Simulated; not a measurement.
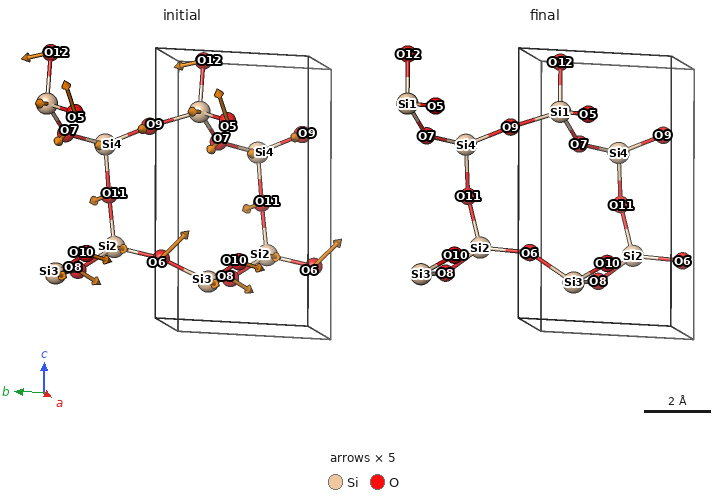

The structure of a crystal of SiO2 (set up in Cc) before (left) and after (right) a relaxation, at one scale. The orange arrows give the displacements, 5 times their true length.

Style: ball-and-stick. Shown: the cell of the calculation, repeated 1 × 2 × 1 with one cell outlined, from a free direction.

The start is a measured structure.

Theory: DFT, PAW plane waves, r2SCAN.

Input
```yaml
crystal:
  lattice:
    - [2.51920157, 4.3271702, 0.0]
    - [2.51920157, -4.3271702, 0.0]
    - [0.2181698, 0.0, -8.2655572]
  atoms:
    - { symbol: Si, position: [0.3837, 0.7691, 0.7892] }
    - { symbol: Si, position: [0.7691, 0.3837, 0.2892] }
    - { symbol: Si, position: [0.4365, 0.7181, 0.1648] }
    - { symbol: Si, position: [0.7181, 0.4365, 0.6648] }
    - { symbol: O, position: [0.0415, 0.5355, 0.7466] }
    - { symbol: O, position: [0.5355, 0.0415, 0.2466] }
    - { symbol: O, position: [0.6087, 0.6793, 0.6918] }
    - { symbol: O, position: [0.6793, 0.6087, 0.1918] }
    - { symbol: O, position: [0.4681, 0.1087, 0.7297] }
    - { symbol: O, position: [0.1087, 0.4681, 0.2297] }
    - { symbol: O, position: [0.7494, 0.4158, 0.4802] }
    - { symbol: O, position: [0.4158, 0.7494, 0.9802] }
  symmetry: { tolerance: 0.0003 }
kpoints:
  mp_grid: { grid: [4, 4, 2], shift: [0, 0, 0] }
magnetization:
  spin_polarized: false
scf:
  occupations: { method: gaussian, width: 0.0222 }
  lower_state_search: "off"
hamiltonian:
  pseudopotentials: { kind: paw }
  xc: r2scan
basis:
  ecutwfc: 500
  fft_grid_basis: typed
relax:
  max_steps: 60
output:
  forces: true
  stress: true
  eigenvalues: true
  populations: true
  elf: true
  write_potential: true
  volumetric_format: npy
  dos:
    e_range: [-12, 8]
    de: 0.05
    projected: { site_lists: { O: [O], Si: [Si] } }
  bader: false
checkpoint:
  read: saved_state
```

Command:
```bash
dft run input.yaml --threads 2 --pin off --max-ram 3584MiB --backend cpu --events-out ev --progress --plain --runs-dir out
```

What changed between the two?

Answer. The largest moves, 0.27 Å, are those of O5 and O6. O6 goes along [1 −3 2]. Largest moves by element: O 0.27 Å, Si 0.13 Å. The lattice vectors keep their values. Some distances before and after: Si3–O12 1.542 → 1.604 Å, Si1–O5 1.574 → 1.612 Å, Si3–O8 1.578 → 1.612 Å, Si1–O12 1.596 → 1.604 Å. Among the angles between lasting bonds that change: Si1–O12–Si3 177.9° → 163.4°, Si2–O6–Si3 154.3° → 146.0°, Si1–O9–Si4 148.6° → 143.4°. The space group stays Cc (No. 9). After 4 accepted moves (5 points after the start) the energy has fallen by 0.424 eV per cell of the calculation. The largest force component goes from 2.7 to 0.0014 eV/Å. 1 step only repeated the SCF at the same geometry.

Cost: the run behind this (12 atoms in its input) took 1.7 min of wall time on 2 threads of Arm Neoverse V1. The host was shared, and the program was a development build.
